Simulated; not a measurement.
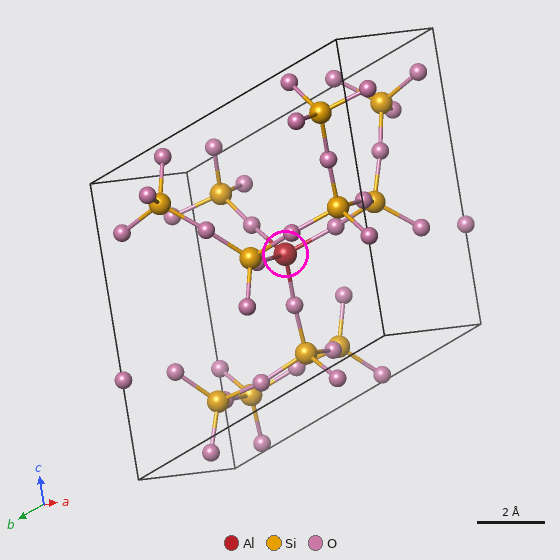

The crystal in a ball-and-stick representation, seen from a general direction. One supercell is framed, with atoms on its boundary repeated. The host is SiO2, in a cell of 36 sites, and the cell is neutral. A ring marks the defect's site.

Question: Name the defect and give its surroundings.

Answer: Aluminium on a silicon site (a substitutional impurity). It is bonded to four O in a tetrahedral arrangement at about 1.7 Å.

All computed values are from DFT PBEsol, scalar-relativistic, plane waves, PAW. Settings: a cutoff energy of 420 eV, k-point mesh 2×2×2, Gaussian smearing of 0.01 eV, collinear spins.

Question: Is there a net moment in the defective cell?

Answer: Yes, a net moment of 1.0 μB per cell in this solution.

The atoms were relaxed in the host's cell with the program, DFT PBEsol, scalar-relativistic, plane waves, PAW.

Time and hardware: the PBEsol relaxation behind this (36 atoms in its input) needed 3.3 min of wall time on 4 threads (processor not recorded). The program was a development build.
